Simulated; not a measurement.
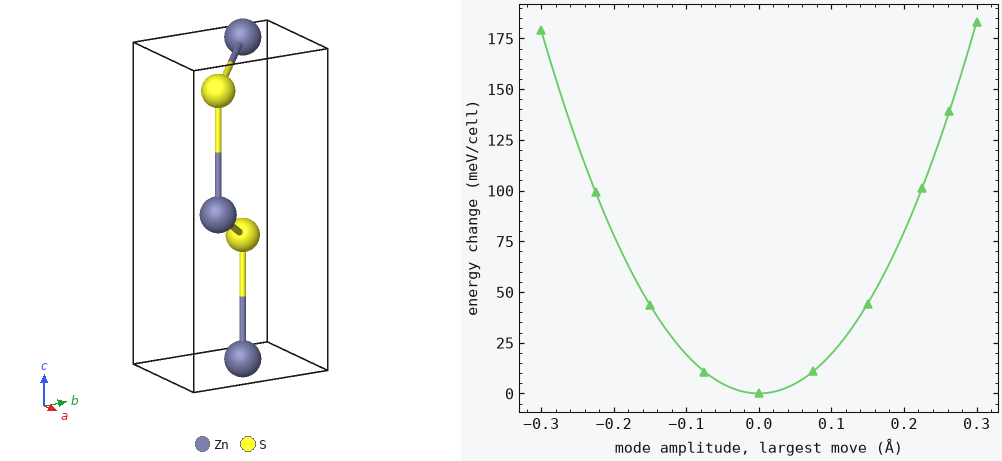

The figure shows the energy change against mode amplitude for ZnS, space group P6_3mc (No. 186). The cell is drawn beside the plot.

The given structure:
```
CELL_PARAMETERS angstrom
3.81100 0.00000 0.00000
-1.90550 3.30042 0.00000
0.00000 0.00000 6.23400
ATOMIC_POSITIONS crystal
Zn 0.33333 0.66667 0.00000
Zn 0.66667 0.33333 0.50000
S 0.33333 0.66667 0.38500
S 0.66667 0.33333 0.88500
```

Displacement pattern for amplitude 1 (x, y, z for each atom, in the order of the cell):
```csv
atom,x,y,z
Zn1,-0.71,-0.71,0.00
Zn2,0.71,0.71,0.00
S3,0.59,0.59,0.00
S4,-0.59,-0.59,0.00
```

Computed with an electronic-structure code: a normal mode of the cell frozen into a crystal at growing amplitude, by plane-wave density functional theory with PAW datasets, free energies less that of the undisturbed cell, pressure positive in compression; scalar-relativistic. Level: r2SCAN, no spin polarisation.

- wave cutoff: 500 eV
- k mesh: 6×6×4
- occupations: Gaussian
- smearing width: 0.05 eV
- k shift: (0, 0, 0) (mesh steps)
- start: as given

From this curve and the settings, what does the calculation give for the force along the mode, pressure and gap on the k mesh at the same points?

The force along the mode falls from 1.23 eV/Å at mode amplitude −0.3000 Å to −1.26 eV/Å at 0.3000 Å, and changes sign near 0.000 Å. The pressure goes from −0.378 GPa at mode amplitude −0.3000 Å to −0.386 GPa at 0.3000 Å, not monotonically, with a high of 0.127 GPa at 0.0000 Å, and changes sign near −0.134 Å and 0.134 Å. The gap on the k mesh stays open and runs from 2.591 eV at mode amplitude −0.3000 Å to 2.588 eV at 0.3000 Å, with its largest value, 2.817 eV, at 0.0000 Å.

```csv
"mode amplitude, largest move (Å)",force along the mode (eV/Å),pressure (GPa),gap on the k mesh (eV)
-0.3000,1.23,-0.378,2.591
-0.2250,0.90,-0.187,2.688
-0.1500,0.59,-0.023,2.759
-0.0750,0.29,0.088,2.793
0.0000,0.00,0.127,2.817
0.0750,-0.29,0.088,2.787
0.1500,-0.60,-0.024,2.735
0.2250,-0.92,-0.190,2.668
0.2625,-1.09,-0.286,2.630
0.3000,-1.26,-0.386,2.588
```

Keep in mind: reference crystal is not relaxed.

Cost: 10 of the runs behind this (r2SCAN single point; inputs of 4 atoms) took 4.8 to 9.6 s of wall time each (median 4.9 s), on 1 to 2 threads of Arm Neoverse V2 or Intel Xeon 6975P-C (Granite Rapids). Launch command of the longest: `dft run input.yaml --threads 1 --pin off --max-ram 2560MiB --backend cpu --events-out ev --progress --plain --runs-dir out`. The hosts were shared with other jobs. The program was a development build.
